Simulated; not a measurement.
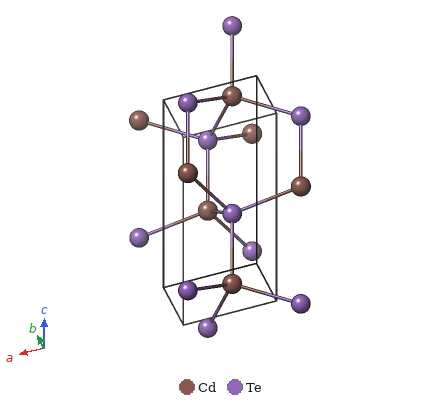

The compound is CdTe (space group P6_3mc, No. 186), taken as coordinates from a relaxation with DFT, PBE, plane waves, PAW.

Bonds are taken as Cd–Te below 3.2 Å. Simplification: prune 0- and 1-connected atoms, fold 2-connected ones into links.

### What kind of net remains, and which atoms are its nodes?

A uninodal 4-connected, three-periodic net: Cd and Te are 4-connected nodes.

### Name the underlying net.

It is the lon net, known from lonsdaleite, wurtzite and tridymite.

### Is the net interpenetrated?

It is a single net, without interpenetration.

### Give the first ten terms of the coordination sequence (nodes one, two, three … edges away).

Cd and Te: 4, 12, 25, 44, 67, 96, 130, 170, 214, 264.

### Give the point symbol of each node (shortest cycle at each angle).

Cd and Te: 6⁶.

The simplified net, drawn on the atoms' positions. Nodes are coloured by element. Short stubs are edges that leave the cut-out.

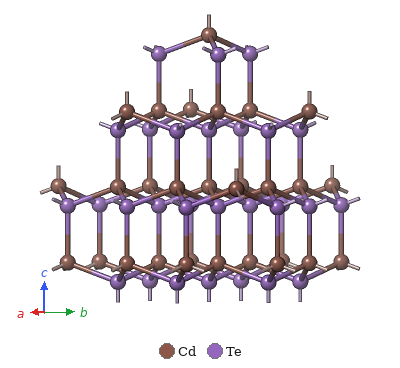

Cost: the PBE relaxation behind this (4 atoms in its input) needed 42 s on 2 threads of Arm Neoverse N1, with a peak memory of 0.46 GiB. Launch command: `dft run input.yaml --threads 2 --pin off --max-ram 2211MiB --backend cpu --events-out ev --progress --plain --runs-dir out`. The host was shared with other jobs. The program was a development build.
